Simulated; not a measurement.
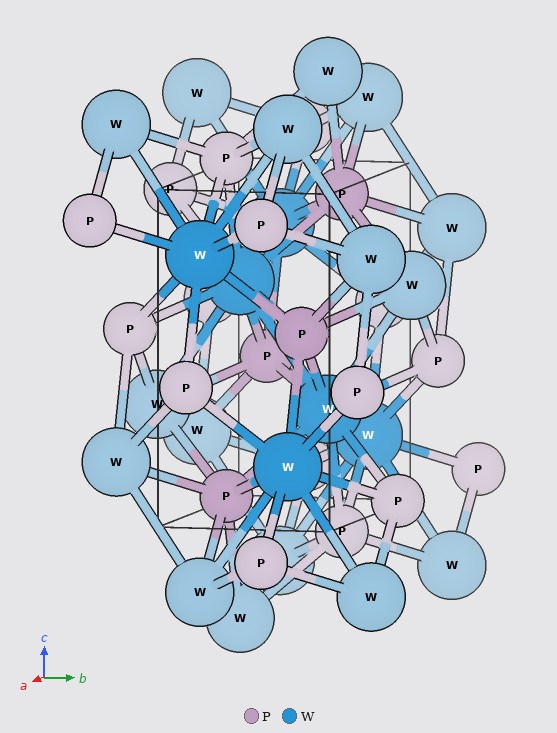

The image is a ball-and-stick drawing of a crystal, viewed slightly off an axis. Atoms at the boundary of the conventional unit cell (the box) are drawn once for each face, edge or corner they touch. Atoms of adjacent cells appear where they bond to atoms in the box, in fainter colours.

PW, space group Pnma (No. 62), a = 5.757 Å, b = 3.268 Å, c = 6.252 Å, α = 90.00°, β = 90.00°, γ = 90.00°. The structure comes from a structure as deposited in the Crystallography Open Database. Earlier steps of the study may have refined or changed the cell and positions. It went into a calculation with the program.

This one geometry was computed with an electronic-structure code (DFT, plane waves, PAW) at four levels of theory: PBE with spin-orbit coupling, PBEsol, r2SCAN and PBE.

Question: Which level gives the highest pressure at this volume, and what does that say about its equilibrium volume?

Answer: Highest: PBE with spin-orbit coupling (0.0 GPa) and PBE (0.0 GPa), which points to the largest equilibrium volume. Lowest, with the smallest volume: PBEsol (-6.6 GPa). Levels within 0.5 GPa of each other can't be told apart.

Question: How does the band gap change with the level of theory?

Answer: All levels give a metal.

Question: Collect the results in a table.

Answer:
| level | cutoff (eV) | k-mesh of the run's cell | gap (eV) | pressure (GPa) |
| --- | --- | --- | --- | --- |
| PBE with spin-orbit coupling | 420 | 6×12×6 | metal | 0.0 |
| PBEsol | 420 | 6×12×6 | metal | -6.6 |
| r2SCAN | 500 | 6×12×6 | metal | -3.2 |
| PBE | 420 | 6×12×6 | metal | 0.0 |

Gaps are taken on the k-mesh or band path of each run.

Wall times with 8 atoms in the input: PBEsol single point, 2.1 min; PBE single point, 2.1 min; r2SCAN single point, 3.4 min; PBE single point with spin-orbit coupling, 5.8 min. They ran on 2 threads of Arm Neoverse V1. Launch command: `dft run input.yaml --threads 2 --pin off --max-ram 5120MiB --backend cpu --events-out ev --progress --plain --runs-dir out`. The times give a sense of scale, and aren't a controlled comparison. The hosts were shared, so the times are rough. The program was a development build.
